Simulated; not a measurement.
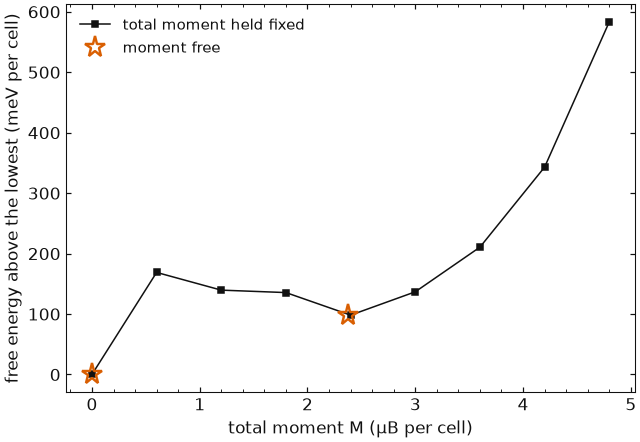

Fixed-spin-moment scan.
System: FeAs$_{2}$ (Pnnm, 6 atoms in the cell).
Method: DFT, PBE+U, PAW, plane waves, scalar-relativistic; cutoff 420 eV, 4×4×7 k-mesh, Fermi–Dirac smearing of 0.05 eV, collinear spins, U = 3 eV on Fe d.

**Which total moment is preferred in this cell?**

Among the held moments the energy is lowest at M = 0 μB. The best free run ends at M = 0.0 μB, at or below every held value. The curve has 2 local minima, at M = 0 and 2.4 μB; under a Hubbard U, a held point can also sit in a higher orbital state. Antiparallel orders weren't tried, and these are the states found from these starts; lower ones may exist.

Timing: 11 timed runs behind this (inputs of 6 atoms) needed 12 to 38 s of wall time each (median 28 s), on 2 threads (processor not recorded). The program was a development build.
